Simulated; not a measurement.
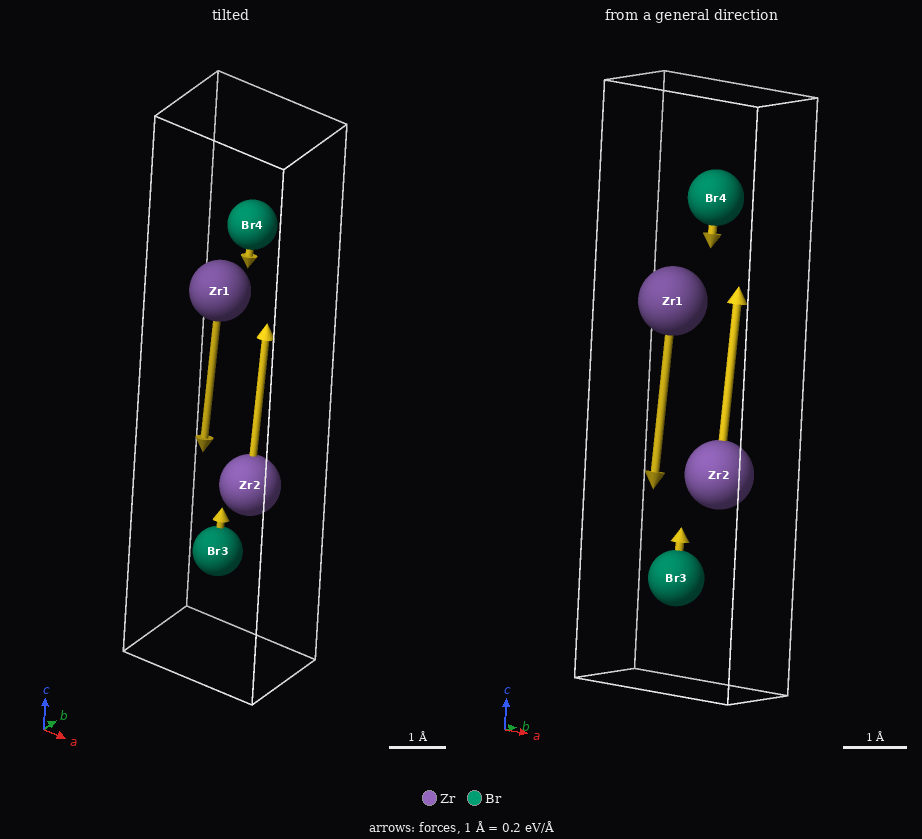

Spheres-only representation of a periodic structure, projected slightly off an axis and from a general direction. One simulation cell is framed, with atoms on its boundary repeated. The arrows are the computed forces on the atoms.

System: ZrBr. Method: DFT, PAW plane waves, r2SCAN; plane waves up to 500 eV, k-points on a 10×10×10 grid, Fermi-Dirac smearing of 0.13 eV, no spin polarisation.

> Is this an equilibrium geometry?

No. The atoms still feel forces of up to about 0.51 eV/Å, far above a usual threshold of 0.01 to 0.03 eV/Å.

> Which atom feels the largest force?

Zr1 and Zr2, about 0.51 eV/Å.

Shown is a structure as deposited in the Crystallography Open Database, scaled to 104.5 % of the listed volume, as it stood before any relaxation. The program was used for an electronic-structure calculation on it.

The run behind this (4 atoms in its input) took 49 s of wall time on one thread (processor not recorded). The program was a development build.
